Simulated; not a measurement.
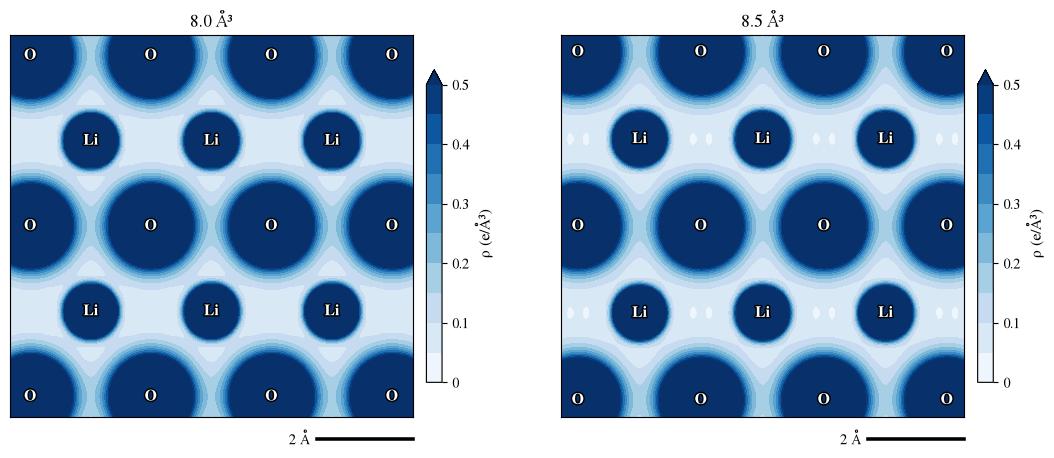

LiO. The valence pseudo-density of cells scaled evenly to different volumes (given per atom above each panel), on the (011) plane of each (indices in the axes of the cell below), at one length scale and on one colour scale.

A structure from a database of computed crystals, not necessarily the ambient phase.

These are results of Kohn-Sham DFT of a periodic cell, HSE06, built-in PAW, not measurements.

In a PAW calculation such maps are meaningful between the atoms, not at the nuclei.

The largest cell:

```yaml
crystal:
  lattice:
    - [2.57152, 0.00000, 0.00000]
    - [0.00000, 2.57152, 0.00000]
    - [0.00000, 0.00000, 2.57152]
  atoms:
    - { symbol: O, position: [0.00000, 0.00000, 0.00000] }
    - { symbol: Li, position: [0.50000, 0.50000, 0.50000] }
```

| volume (Å³/atom) | Li–O contact in the plane (Å) | ρ at its midpoint (e/Å³) | pressure (GPa) | 
| --- | --- | --- | --- |
| 8.01 | 2.183 | 0.210 | −7.7 | 
| 8.18 | 2.198 | ? | ? | 
| 8.50 | 2.227 | 0.191 | −11.2 | 

**What values belong in the row with question marks?**

Over the known rows ln ρ falls by 2.16 per Å of Li–O distance (the line through the two), which gives 0.203 e/Å³ at 2.198 Å; the calculation gives 0.204 e/Å³. For the pressure, a straight line in volume between the neighbouring rows gives −8.9 GPa; the calculation gives −9.0.

Cost: 3 timed runs behind this (HSE06 single point; inputs of 2 atoms) needed 4.4 to 6.8 s of wall time each, on one NVIDIA H100 GPU, with 2 threads of AMD EPYC 7R13 (Zen 3). The hosts were shared with other jobs. The program was a development build.
